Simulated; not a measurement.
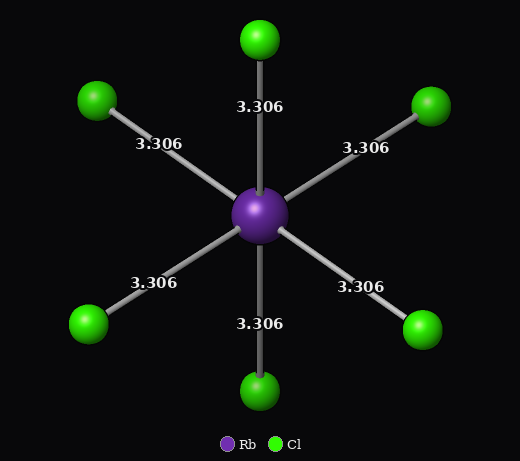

The surroundings of site Rb1 (at 0.000, 0.000, 0.000) in RbCl in space group Fm-3m, with bond lengths in Å.

The cell is taken from a calculation's input that goes back to an entry of the Crystallography Open Database (an earlier step may have relaxed or displaced it).

```yaml
crystal:
  lattice:
    - [6.61145, 0.00000, 0.00000]
    - [0.00000, 6.61145, 0.00000]
    - [0.00000, 0.00000, 6.61145]
  atoms:
    - { symbol: Rb, position: [0.00000, 0.00000, 0.00000] }
    - { symbol: Cl, position: [0.50000, 0.00000, 0.00000] }
    - { symbol: Rb, position: [0.00000, 0.50000, 0.50000] }
    - { symbol: Cl, position: [0.50000, 0.50000, 0.50000] }
    - { symbol: Rb, position: [0.50000, 0.00000, 0.50000] }
    - { symbol: Cl, position: [0.00000, 0.00000, 0.50000] }
    - { symbol: Rb, position: [0.50000, 0.50000, 0.00000] }
    - { symbol: Cl, position: [0.00000, 0.50000, 0.00000] }
```

Bond valence s = exp((R0 − d)/b), R0 fitted to published crystal structures with b = 0.37 Å; R0 in Å: Rb+–Cl 2.624.

Calculate the bond-valence sum of Rb1 from the bonds drawn.

Answer. 6 × 0.158 = 0.95 v.u., against a formal valence of 1: a close match.

And over the whole structure?

Answer.
```tsv
site	x, y, z	formal valence	bond-valence sum	difference
Rb1	0.000, 0.000, 0.000	+1	0.95	-0.05
Cl1	0.500, 0.000, 0.000	−1	0.95	-0.05
```

These sums include all anions within 5 Å. The global instability index (root mean square of the differences over all atoms) is 0.05 v.u.: little strain. The cell was not relaxed for this table, and a volume that is off by a few per cent shifts all sums together.

The HSE06 single point behind this (2 atoms in its input) took 6.8 s of wall time on 4 threads (processor not recorded). The command was `dft run input.yaml --threads 4 --pin off --max-ram 3686MiB --backend cpu --events-out ev --progress --plain --runs-dir out`. The program was a development build.
